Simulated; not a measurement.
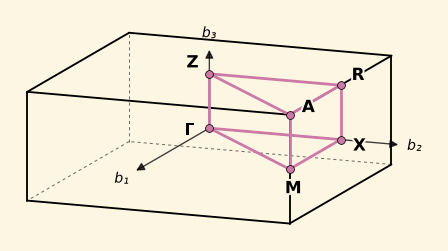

Crystal: LaAgSb2, coordinates from a relaxation with DFT, r2SCAN, plane waves, PAW. The figure shows the first Brillouin zone with its special points and a band path. Symmetry computed with spglib at a tolerance of 0.002 Å; standard conventional cell.

Labels and path follow the convention of Hinuma et al. (2017), as computed by seekpath; the arrows show the directions of the reciprocal primitive vectors b₁, b₂, b₃.

### What lattice type do the shape and the labels point to?

A primitive tetragonal lattice (tP; extended symbol tP1). The zone is a parallelepiped in its combinatorial type: 6 faces (6 with 4 edges), 12 edges, 8 vertices.

### Write the standard path through the labelled points.

Γ–X–M–Γ–Z–R–A–Z | X–R | M–A

Timing: the r2SCAN relaxation behind this (8 atoms in its input) took 87 s on 4 threads of Arm Neoverse N1, with a peak memory of 1.3 GiB. The host was shared, so the time is rough. The program was a development build.
